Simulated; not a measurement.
**Mending a single-point calculation on ZnGa$_{2}$O$_{4}$**

System: ZnGa$_{2}$O$_{4}$ (Fd-3m, 14 atoms in the cell).
Method of run A: DFT, PBEsol, plane waves, PAW, no spin polarisation.

The structure derives from a Materials Project entry. Some settings of this run were made unusual or wrong on purpose. Text and figures count atoms from 1; the logs count them from 0 in places.

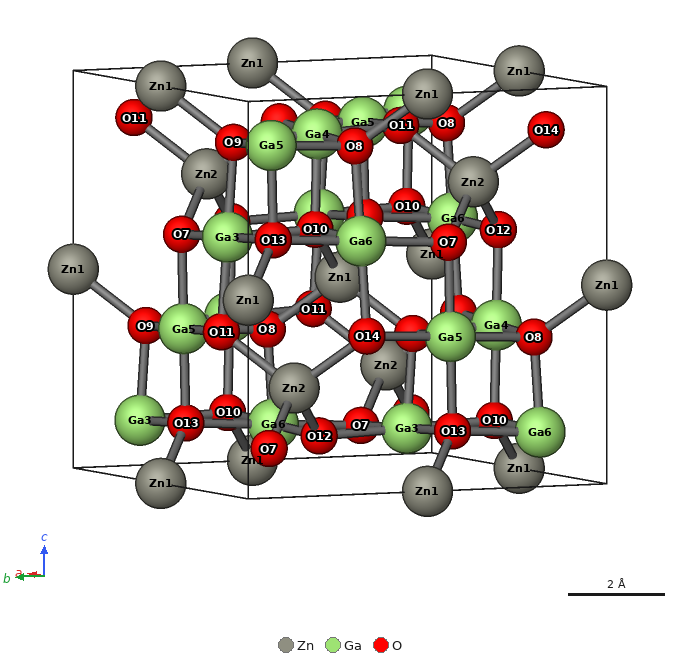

The structure as given in the input (ball-and-stick view of the cell 4 times as large as that of the calculation, set on its symmetry axes, seen at an oblique angle; atoms are numbered from 1 in the order of the input). An atom can appear more than once, as a periodic image.

### Input, run A
```yaml
crystal:
  lattice:
    - [4.1698545019, -4.1698545019, 0.0]
    - [0.0, -4.1698545019, -4.1698545019]
    - [4.1698545019, 0.0, -4.1698545019]
  atoms:
    - { symbol: Zn, position: [0.5, 0.5, 0.5] }
    - { symbol: Zn, position: [0.75, 0.75, 0.75] }
    - { symbol: Ga, position: [0.125, 0.125, 0.625] }
    - { symbol: Ga, position: [0.625, 0.125, 0.125] }
    - { symbol: Ga, position: [0.125, 0.125, 0.125] }
    - { symbol: Ga, position: [0.125, 0.625, 0.125] }
    - { symbol: O, position: [0.3410618729, 0.886312709, 0.886312709] }
    - { symbol: O, position: [0.363687291, 0.363687291, 0.9089381271] }
    - { symbol: O, position: [0.363687291, 0.9089381271, 0.363687291] }
    - { symbol: O, position: [0.363687291, 0.363687291, 0.363687291] }
    - { symbol: O, position: [0.886312709, 0.3410618729, 0.886312709] }
    - { symbol: O, position: [0.886312709, 0.886312709, 0.886312709] }
    - { symbol: O, position: [0.9089381271, 0.363687291, 0.363687291] }
    - { symbol: O, position: [0.886312709, 0.886312709, 0.3410618729] }
basis:
  ecutwfc: 420
  xc_grid: 2
kpoints:
  mp_grid: { grid: [2, 3, 3], shift: [0.0, 0.0, 0.0] }
hamiltonian:
  xc: pbesol
scf:
  occupations: { method: gaussian, width: 0.02 }
  max_iter: 100
output:
  forces: true
  eigenvalues: true
  stress: true
```

Launched with:
```bash
dft run input.yaml --threads 8 --pin off --max-ram 16384MiB --backend cpu --events-out ev --progress --plain --runs-dir out
```

Hardware: 8 threads of Arm Neoverse V2, 112 GiB of memory available, shared host.

### Output, shortened to warnings, some set-up lines, iterations and results (run A)
```
Warning: crystal.symmetry: narrowed to the stabiliser of the k-point mesh — unitary ops 48 → 4; excluded 44 operations that carry a point of the 2×3×3 mesh (shift [0, 0, 0]) off the mesh (the run samples exactly the mesh kpoints.mp_grid names, as under crystal.symmetry.detect: false, and its converged state has the mesh's symmetry, not the crystal's; ε∞, the Born charges and the force constants …
Basis set: ecut = 420 eV, 2741 PW (Γ), exchange–correlation on 80×80×80 points (8 copies of the dense FFT grid, shifted against one another)
Symmetry: 4 space group operations
k-points: 8 of 18
Initial density: superposition of atomic densities (neutral atoms: chi_scale 0, normalization atom), corrected by the library's trained network
[...]
SCF iter   1: F=—  HF=-26026.971709 eV  |F-HF|=—  |Δ(HF+E_count)|=         —  Δρ=1.69e-2  dr2=3.14e-1  ethr=1.77e-3  ⟨swp⟩=6.2  Hψ=2255  notcnv=0  defer=5
SCF iter   2: F=—  HF=-26026.880420 eV  |F-HF|=—  |Δ(HF+E_count)|=   9.13e-2  Δρ=2.14e-3  dr2=3.70e-3  ethr=2.53e-4  ⟨swp⟩=2.0  Hψ=1021  notcnv=0  defer=47
SCF iter   3: F=—  HF=-26026.880321 eV  |F-HF|=—  |Δ(HF+E_count)|=   9.84e-5  Δρ=1.16e-3  dr2=1.24e-3  ethr=2.98e-6  ⟨swp⟩=2.9  Hψ=1173  notcnv=0  defer=15
SCF iter   4: F=—  HF=-26026.880477 eV  |F-HF|=—  |Δ(HF+E_count)|=   1.56e-4  Δρ=4.88e-4  dr2=2.12e-4  ethr=9.98e-7  ⟨swp⟩=2.0  Hψ=980  notcnv=0  defer=15
SCF iter   5: F=—  HF=-26026.880400 eV  |F-HF|=—  |Δ(HF+E_count)|=   7.77e-5  Δρ=1.13e-4  dr2=2.12e-5  ethr=1.71e-7  ⟨swp⟩=2.0  Hψ=993  notcnv=0  defer=15
SCF iter   6: F=—  HF=-26026.880395 eV  |F-HF|=—  |Δ(HF+E_count)|=   5.06e-6  Δρ=1.04e-4  dr2=8.94e-6  ethr=1.71e-8  ⟨swp⟩=2.0  Hψ=993  notcnv=0  defer=15
SCF iter   7: F=—  HF=-26026.880396 eV  |F-HF|=—  |Δ(HF+E_count)|=   9.54e-7  Δρ=1.21e-5  dr2=1.47e-7  ethr=7.21e-9  ⟨swp⟩=2.0  Hψ=993  notcnv=0  defer=15
SCF iter   8: F=-26026.880396 eV  HF=-26026.880396 eV  |F-HF|=1.33e-8  |Δ(HF+E_count)|=   2.10e-7  Δρ=4.25e-6  dr2=2.26e-8  ethr=8.06e-11  ⟨swp⟩=9.5  Hψ=2300  notcnv=0
SCF 1 converged in 8 iterations: F = -26026.880396 eV  dr2 = 2.26e-8
SCF converged after 8 iterations
Free energy (F): -26026.880396 eV
Harris-Foulkes:  -26026.880396 eV  (|F-HF|=1.33e-8)
Internal energy: -26026.880396 eV  (E = F + TS)
E sigma→0 (E₀):  -26026.880396 eV
Fermi energy:    9.354783 eV
--- Per-component energies (eV) ---
  E_band       = 37.264931
  E_kinetic    = 2130.689416
  E_local      = -12911.127561  (includes V_loc(G=0)·N_el)
  E_nonlocal   = 3367.455911
  E_hartree    = 5667.332657
  E_xc         = -1121.060162
  E_vxc        = -1078.196276  (∫ρ·V_xc dr)
  E_paw        = -12648.108394  (= ΣΔE_a)
  E_vpaw       = -2806.252148  (= ΣTr[D̂ρ^β])
  E_aug_tail   = 0.018931  (compensation charges beyond the density's cutoff)
  E_ewald      = -10517.410119
  E_core_change = 5.328924  (= ΣΔE_core)
  E_smearing   = -0.000000  (= −TS)
  E_closure    = 0.000000  (closes the sum)
  Σ components = -26026.880396   (vs F -26026.880396, Δ=0.00e0)
--- Forces (eV/Å), atoms counted from 1 ---
  atom   1  Zn     0.00009934    -0.00009934    -0.00598966
  atom   2  Zn    -0.00009934     0.00009934     0.00598966
  atom   3  Ga     0.00000000    -0.00000000     0.00000000
  atom   4  Ga     0.00000000     0.00000000     0.00000000
  atom   5  Ga     0.00000000    -0.00000000     0.00000000
  atom   6  Ga    -0.00000000    -0.00000000     0.00000000
  atom   7  O     -0.00076606     0.00076606    -0.00724210
  atom   8  O      0.00102550     0.00123177    -0.00571573
  atom   9  O     -0.00123177    -0.00102550    -0.00571573
  atom  10  O     -0.00074561     0.00074561     0.00699686
  atom  11  O      0.00123177     0.00102550     0.00571573
  atom  12  O      0.00074561    -0.00074561    -0.00699686
  atom  13  O      0.00076606    -0.00076606     0.00724210
  atom  14  O     -0.00102550    -0.00123177     0.00571573
  max |Σ_I F_I| component: 8.67e-19 eV/Å
--- Stress (GPa, compression-positive) ---
        0.027314      -0.118030      -0.005205
       -0.118030       0.027314       0.005205
       -0.005205       0.005205      -0.159456
  P = ⅓ Tr σ = -0.0349 GPa (-0.349 kbar)
```

### What should be changed in this input?

A setting was made wrong on purpose: a mesh that breaks the symmetry (`kpoints.mp_grid.grid`). The mesh lacks the symmetry of the lattice, so spurious forces and shear stress can appear. The run converged all the same; its numbers are those of the faulty input and shouldn't be used. Warnings of the run: the k-point mesh lowers the symmetry that the run can use. The mesh needn't hold the band edges, so the true gap of this method can differ.

A run of the same system that converges differs from this input as follows (lines with − go, lines with + come):
```diff
-  mp_grid: { grid: [2, 3, 3], shift: [0.0, 0.0, 0.0] }
+  mp_grid: { grid: [2, 2, 2], shift: [0.0, 0.0, 0.0] }
-  max_iter: 100
```

### Output, shortened to warnings, some set-up lines, iterations and results (run B)
```
Basis set: ecut = 420 eV, 2741 PW (Γ), exchange–correlation on 80×80×80 points (8 copies of the dense FFT grid, shifted against one another)
Symmetry: 48 space group operations
k-points: 3 of 8
Initial density: superposition of atomic densities (neutral atoms: chi_scale 0, normalization atom), corrected by the library's trained network
[...]
SCF iter   1: F=—  HF=-26026.803522 eV  |F-HF|=—  |Δ(HF+E_count)|=         —  Δρ=1.57e-2  dr2=2.64e-1  ethr=1.77e-3  ⟨swp⟩=6.3  Hψ=830  notcnv=0  defer=5
SCF iter   2: F=—  HF=-26026.726259 eV  |F-HF|=—  |Δ(HF+E_count)|=   7.73e-2  Δρ=1.87e-3  dr2=3.07e-3  ethr=2.13e-4  ⟨swp⟩=2.0  Hψ=415  notcnv=0  defer=17
SCF iter   3: F=—  HF=-26026.726144 eV  |F-HF|=—  |Δ(HF+E_count)|=   1.15e-4  Δρ=1.01e-3  dr2=9.99e-4  ethr=2.48e-6  ⟨swp⟩=2.3  Hψ=366  notcnv=0  defer=5
SCF iter   4: F=—  HF=-26026.726251 eV  |F-HF|=—  |Δ(HF+E_count)|=   1.07e-4  Δρ=4.52e-4  dr2=1.67e-4  ethr=8.06e-7  ⟨swp⟩=2.0  Hψ=371  notcnv=0  defer=5
SCF iter   5: F=—  HF=-26026.726196 eV  |F-HF|=—  |Δ(HF+E_count)|=   5.45e-5  Δρ=1.04e-4  dr2=1.65e-5  ethr=1.35e-7  ⟨swp⟩=2.0  Hψ=373  notcnv=0  defer=5
SCF iter   6: F=—  HF=-26026.726205 eV  |F-HF|=—  |Δ(HF+E_count)|=   9.20e-6  Δρ=8.88e-5  dr2=6.68e-6  ethr=1.33e-8  ⟨swp⟩=2.0  Hψ=373  notcnv=0  defer=5
SCF iter   7: F=-26026.726207 eV  HF=-26026.726207 eV  |F-HF|=1.36e-7  |Δ(HF+E_count)|=   1.89e-6  Δρ=9.47e-6  dr2=8.30e-8  ethr=8.06e-11  ⟨swp⟩=7.7  Hψ=1060  notcnv=0
SCF 1 converged in 7 iterations: F = -26026.726207 eV  dr2 = 8.30e-8
SCF converged after 7 iterations
Free energy (F): -26026.726207 eV
Harris-Foulkes:  -26026.726207 eV  (|F-HF|=1.36e-7)
Internal energy: -26026.726207 eV  (E = F + TS)
E sigma→0 (E₀):  -26026.726207 eV
Fermi energy:    9.343102 eV
--- Per-component energies (eV) ---
  E_band       = 38.373934
  E_kinetic    = 2131.116669
  E_local      = -12912.715878  (includes V_loc(G=0)·N_el)
  E_nonlocal   = 3367.958975
  E_hartree    = 5668.574332
  E_xc         = -1120.865020
  E_vxc        = -1077.958115  (∫ρ·V_xc dr)
  E_paw        = -12648.733055  (= ΣΔE_a)
  E_vpaw       = -2807.192715  (= ΣTr[D̂ρ^β])
  E_aug_tail   = 0.018965  (compensation charges beyond the density's cutoff)
  E_ewald      = -10517.410119
  E_core_change = 5.328924  (= ΣΔE_core)
  E_smearing   = -0.000000  (= −TS)
  E_closure    = -0.000000  (closes the sum)
  Σ components = -26026.726207   (vs F -26026.726207, Δ=0.00e0)
--- Forces (eV/Å), atoms counted from 1 ---
  atom   1  Zn     0.00000000     0.00000000     0.00000000
  atom   2  Zn    -0.00000000     0.00000000     0.00000000
  atom   3  Ga    -0.00000000    -0.00000000    -0.00000000
  atom   4  Ga     0.00000000     0.00000000    -0.00000000
  atom   5  Ga    -0.00000000     0.00000000     0.00000000
  atom   6  Ga    -0.00000000    -0.00000000    -0.00000000
  atom   7  O     -0.01064490     0.01064490    -0.01064490
  atom   8  O      0.01064490     0.01064490    -0.01064490
  atom   9  O     -0.01064490    -0.01064490    -0.01064490
  atom  10  O     -0.01064490     0.01064490     0.01064490
  atom  11  O      0.01064490     0.01064490     0.01064490
  atom  12  O      0.01064490    -0.01064490    -0.01064490
  atom  13  O      0.01064490    -0.01064490     0.01064490
  atom  14  O     -0.01064490    -0.01064490     0.01064490
  max |Σ_I F_I| component: 5.55e-17 eV/Å
--- Stress (GPa, compression-positive) ---
       -0.038115      -0.000000       0.000000
       -0.000000      -0.038115       0.000000
       -0.000000       0.000000      -0.038115
  P = ⅓ Tr σ = -0.0381 GPa (-0.381 kbar)
```

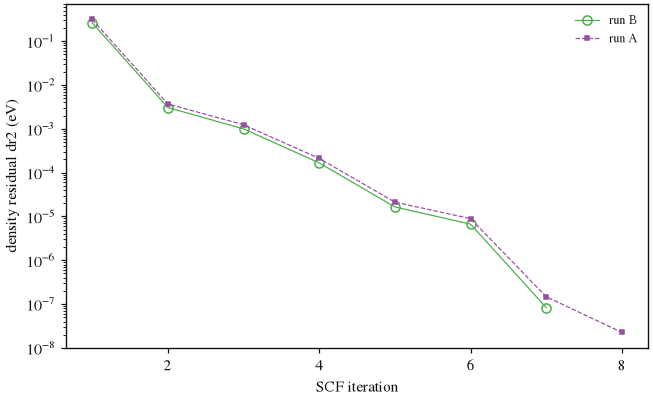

Convergence of the two runs: density residual dr2 against the SCF iteration. Run B takes 7 iterations in all, and run A takes 8.

### The two runs side by side

| quantity | run A | run B |
| --- | --- | --- |
| outcome | converged | converged |
| free energy per atom (eV) | −1859.0629 | −1859.0519 |
| gap on the mesh (eV) | 2.51 | 2.55 |
| pressure (GPa) | −0.03 | −0.04 |
| largest force (eV/Å) | 0.007 | 0.018 |
| SCF iterations | 8 | 7 |
| irreducible k-points | 8 | 3 |
| plane waves at Γ | 2741 | 2741 |
| wall time (shared host) | 1.2 s | 0.6 s |

The free energy of run B is 11.0 meV per atom higher, which comes mainly from the change of mesh; a solver setting shouldn't move a converged energy. The gap on the mesh goes from 2.51 to 2.55 eV. The SCF takes 7 iterations against 8. The irreducible k-points go from 8 to 3.

Notes on run B: The mesh needn't hold the band edges, so the true gap of this method can differ. The k-point mesh may be coarse for a cell of this size, so the results may not be converged.
